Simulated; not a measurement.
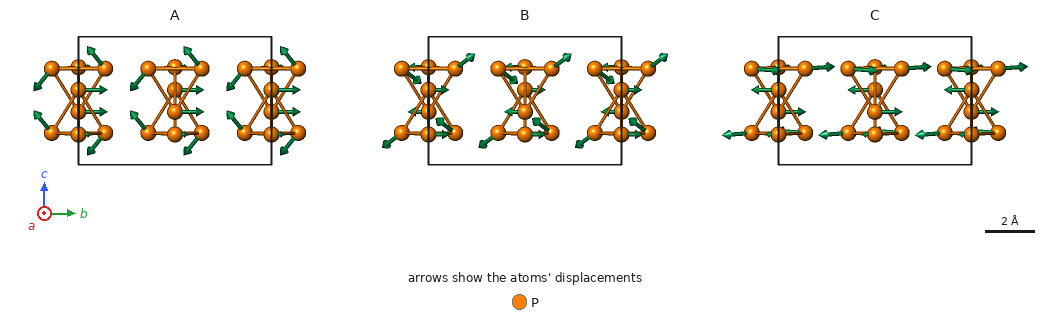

Modes of crystalline P, space group C2/m (No. 12), at the zone centre. The green arrows are the displacements of the atoms (eigenvector over the root of the mass), of arbitrary overall length and sign. A ball-and-stick model of the conventional cell (2 times the calculation's cell), seen along the a axis. Lengths and directions refer to the drawn axes.

These are results of DFT PBEsol, scalar-relativistic, plane waves, PAW, not measurements.

Frequencies are those without the non-analytic (LO–TO) term.

**Give the symmetry species and the selection rules of each.**

A is A_u, infrared-active by symmetry (76 cm⁻¹). B is B_g, Raman-active by symmetry (452 cm⁻¹). C is B_g, Raman-active by symmetry (89 cm⁻¹). The crystal has a centre of inversion, so no mode is both.

Limits of the set-up: layers or molecules are held without a dispersion correction, so any spacing between them is unreliable.

Time and hardware: the PBEsol phonon run behind this took 5.1 min of wall time on 2 threads of Arm Neoverse V1, with a peak memory of 0.83 GiB. The host was shared with other jobs. The program was a development build.
